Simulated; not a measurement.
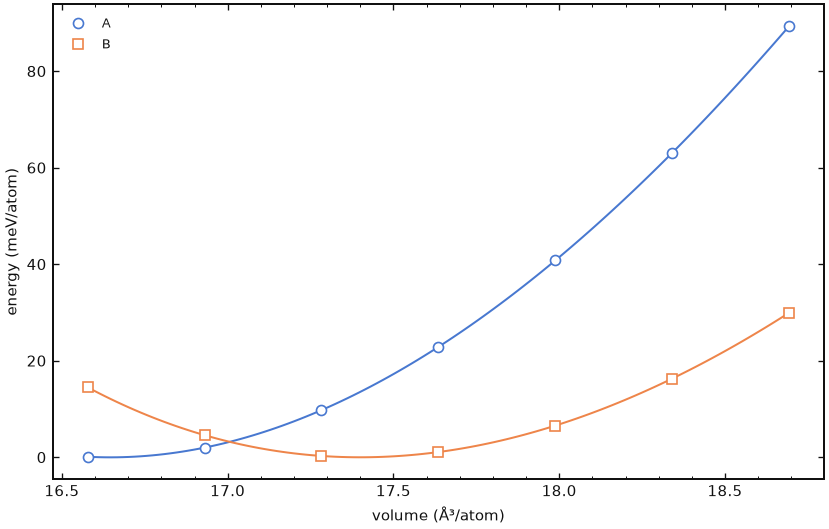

Plotted: energy against volume, with one curve for each functional, for Ti (space group P6_3/mmc). The labels are replaced by letters. In alphabetical order the cases are: PBE; PBEsol0.

How it was computed, with an electronic-structure code: plane-wave DFT, no spin polarisation; energies at scaled volumes of the given cell, shape and fractions fixed, counted from the fit's minimum, third-order Birch-Murnaghan fit. All runs: no spin polarisation.

| setting | value |
| --- | --- |
| occupations | Fermi–Dirac |
| smearing width | 0.05 eV |
| potentials | built-in PAW |
| wave cutoff | 420 eV |
| density cutoff | 1680 eV |

Question: Which letter stands for which functional?

Answer: A: PBEsol0; B: PBE.

Keep in mind: coarse k mesh (PBEsol0); the atomic fractions, and in a volume scan the shape, are frozen while scaling, which makes layered, chain and framework solids too stiff.

Time and hardware: 16 timed runs behind this (inputs of 2 atoms) took 1.3 to 65 s of wall time each (median 8.1 s), on 1 to 2 threads of Arm Neoverse V2 or Intel Xeon at 2.3 GHz. The hosts were shared, so the times are rough. The program was a development build.
